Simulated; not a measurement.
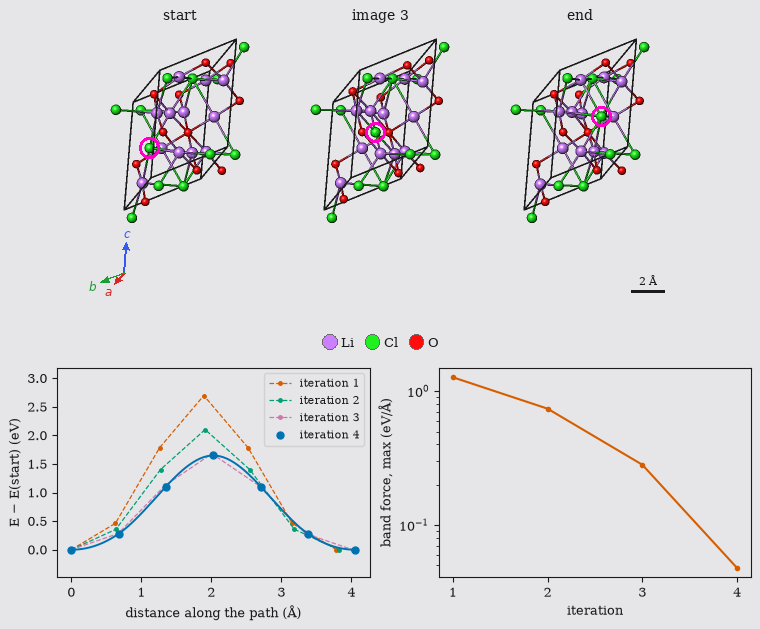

A nudged-elastic-band calculation for a defect cell of composition Li₁₂Cl₃O₄ (cell charge +1) with a Cl vacancy (19 atoms in the cell). Images are numbered from 0 (start) to 6 (end). The plot follows the band through its iterations. The picture is a ball-and-stick view of the simulation cell (origin moved), seen from a free direction. The moving atom is ringed, with any periodic copies. Bonds to atoms that aren't drawn are left out.

Level of theory: DFT PBEsol, scalar-relativistic, plane waves, PAW. Settings: plane-wave cutoff 420 eV; k-point mesh 4 × 4 × 4; Gaussian smearing 0.05 eV; 5 movable images; climbing image; force threshold 0.05 eV/Å; iteration limit 5.

Q: How did the profile develop, and is the result final?

A: The run is converged, with reservations. The band converged in 4 iterations. The largest component of the band force went from 1.3 to 0.048 eV/Å. The climbing image converged on the top of the path. Its curvatures weren't checked. The first iteration put the highest image at 2.70 eV. The barrier is about 1.65 eV in both directions, with image 3 at the top; the ends have the same energy.

Limits of the set-up: the periodic images lie only 6.7 Å apart, so the values are limited by the cell's size; the cell is charged, on a uniform background, and energies carry no finite-size correction.

The run took 4.7 min on 4 threads of Arm Neoverse V2, with other jobs on the host, peak memory 2.3 GiB.
